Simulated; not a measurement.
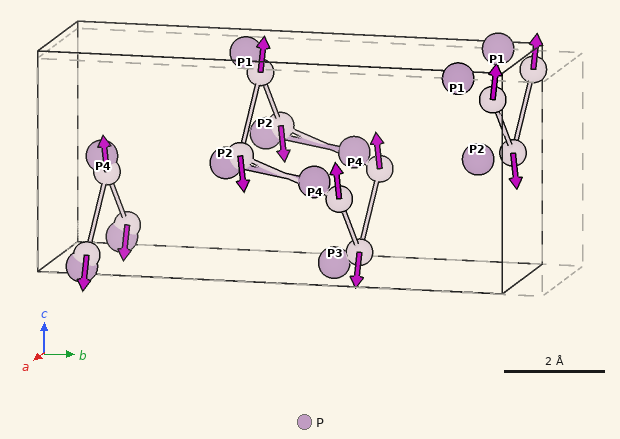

A symmetric starting cell of P, drawn pale, and a changed version of it, drawn solid. The purple arrows show how the atoms are displaced (without the part that the change of the cell carries along), magnified 3 times. Besides, the cell is strained by +3.3 % along c, −1.4 % along a, −8.0 % along b (volume −6.2 %). The picture is a ball-and-stick view of the conventional cell (2 times the calculation's cell), seen slightly off an axis. Lengths and directions refer to the drawn axes.

Method: DFT PBE, scalar-relativistic, plane waves, PAW. (plane-wave cutoff 420 eV; k-point mesh 12 × 12 × 8; occupations gaussian; smearing width 0.05 eV; no spin polarisation)

Question: How are the atoms displaced, and what does the calculation give?

Answer: Atoms are displaced by 0.26 Å relative to the cell: P1 0.26 Å roughly along +c. No relaxation follows. The starting cell wasn't computed here and needn't be at equilibrium, so the pressure needn't be due to the change alone. The pressure is 17.8 GPa (not all of it need come from the change, since the unchanged cell can be under pressure at this level too). The principal stresses (compression positive) are 64.7 GPa along b, −2.4 GPa along a, −9.0 GPa along c. The largest forces, 7.7 eV/Å, act on P1, P2, P3 and P4; on P1 it points along [0 −2 −1]. The forces point partly back along the displacements (cosine −0.37). Some distances before and after: P–P 2.169 → 2.552 Å, P–P 2.204 → 1.862 Å. The space group stays Cmce (No. 64).

Time and hardware: the PBE single point behind this (4 atoms in its input) took 15 s (wall time) on one thread (processor not recorded). The program was a development build.
